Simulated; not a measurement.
Read the following structure.

```
Rb Nb O
1.0
     3.97665    0.00000    0.00000
     0.00000    5.99251    0.00000
     0.00000    0.00000    6.05843
Rb Nb O
2 2 6
Cartesian
  0.0000 2.9963 3.0386
  0.0000 0.0000 0.0094
  1.9883 2.9963 0.1502
  1.9883 0.0000 3.1794
  0.0000 2.9963 5.8789
  1.9883 1.5888 1.3392
  1.9883 4.4037 1.3392
  0.0000 0.0000 2.8497
  1.9883 4.5850 4.3684
  1.9883 1.4075 4.3684
```

Give a crystallographic description of this input.

The formula is RbNbO3. The structure has Amm2 (No. 38) symmetry and a base-centred orthorhombic lattice. With Z = 2, the cell contains 2 Rb, 2 Nb, 6 O.

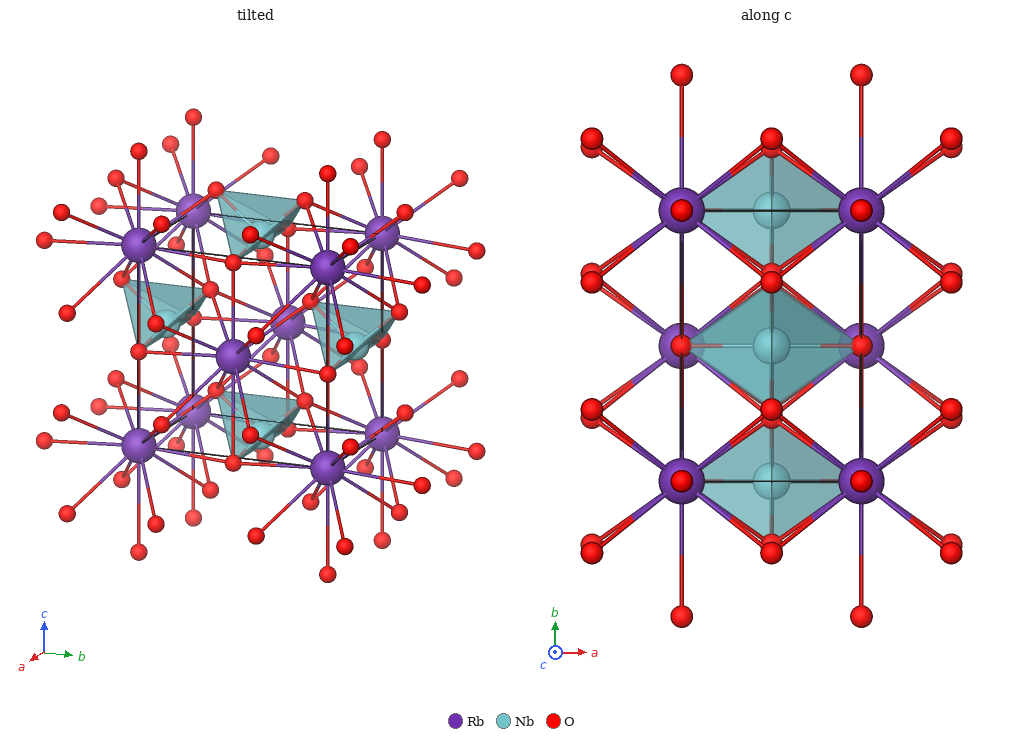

A polyhedral rendering, viewed slightly off an axis and along the c axis. The frame is the conventional unit cell; atoms at its boundary are shown with their periodic copies. A few atoms beyond the faces are included. Colours: rubidium purple, niobium teal, oxygen red.

Its origin is a measured structure from the Crystallography Open Database. The geometry comes from a coarse first relaxation with the program, DFT PBE, scalar-relativistic, plane waves, PAW.

The PBE cell relaxation behind this (5 atoms in its input) took 83 s on one thread of Intel Xeon Platinum 8488C (Sapphire Rapids). Launch command: `dft run input.yaml --threads 1 --pin off --max-ram 2560MiB --backend cpu --events-out ev --progress --plain --runs-dir out`. The host was shared, and the program was a development build.
